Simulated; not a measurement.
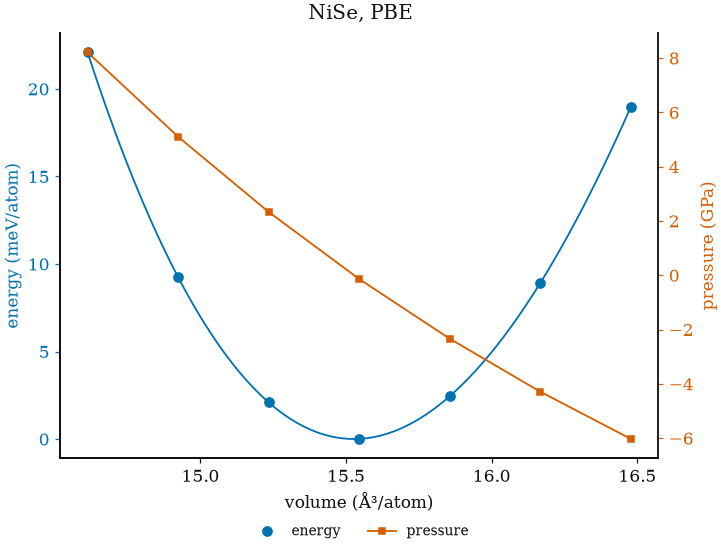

The figure shows the energy and pressure against volume for NiSe, space group P6_3/mmc (No. 194).

Cell as given: a = 3.661 Å, b = 3.661 Å, c = 5.356 Å, α = 90.00°, β = 90.00°, γ = 120.00°; 4 atoms.

Calculation: all-electron LAPW DFT, collinear spins; energies at scaled volumes of the given cell, shape and fractions fixed, counted from the fit's minimum, third-order Birch-Murnaghan fit. Level: PBE, collinear spin.

- k mesh: 8×8×5
- occupations: Fermi–Dirac
- smearing width: 0.05 eV
- potentials: all electron LAPW, scalar relativistic
- program settings: basis error eV/atom 0.001

> Give the fitted equation-of-state parameters.

A third-order Birch–Murnaghan fit gives V0 = 15.53 Å³/atom, B0 = 117 GPa and B′ = 4.7.

> What does the pressure do across the range?

It falls from 8.21 GPa at volume 14.61 Å³/atom to −6.03 GPa at 16.48 Å³/atom, and changes sign near 15.53 Å³/atom.

Limits of the calculation: the program warns: seeded moment not kept; shape and atomic fractions are frozen while scaling, which makes layered, chain and framework solids too stiff.

Time and hardware: the PBE equation of state behind this (4 atoms in its input) took 3.3 min (wall time) on 4 threads of Intel Xeon at 2.7 GHz. The host was shared, so the time is rough. The program was a development build.
